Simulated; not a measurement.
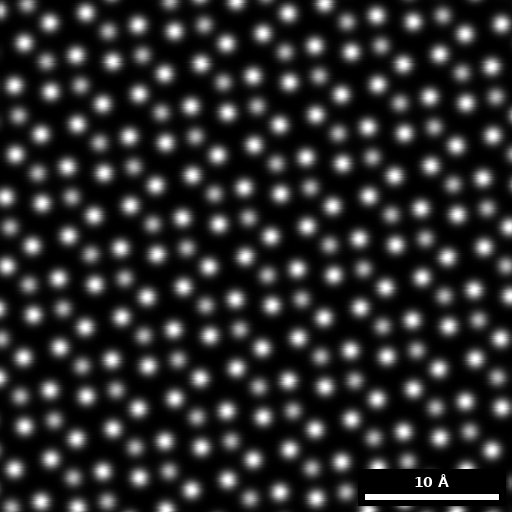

Z-contrast image of a crystal. The image is simulated as a sum over atoms of Z^1.6, blurred by a 1.02 Å probe (no channelling). The probe carries 15 % of its weight in a tail 2.5 times as wide. A slight drift was added.

Question: What two-dimensional lattice does the image show, and how large is its cell?

Answer: The pattern repeats on an oblique net of 5.2 × 7.3 Å with an angle of 97°.

Question: What is the plane group of the image?

Answer: p2: twofold rotation points, no mirror or glide lines.

Question: How many columns does the smallest repeating cell hold, and how many levels of brightness?

Answer: 6 columns in the primitive cell of 37.7 Å², with 2 levels of brightness (about 100, 70 % of the brightest, counted from the darkest point).

The crystal is NbSb2 (C2/m, No. 12) seen along [010]. Atomic positions: coordinates from a relaxation with DFT, PAW plane waves, pbe+U.

The run behind this (6 atoms in its input) needed 10 min on 2 threads of Arm Neoverse V1, with a peak memory of 0.8 GiB. The host was shared with other jobs. The program was a development build.
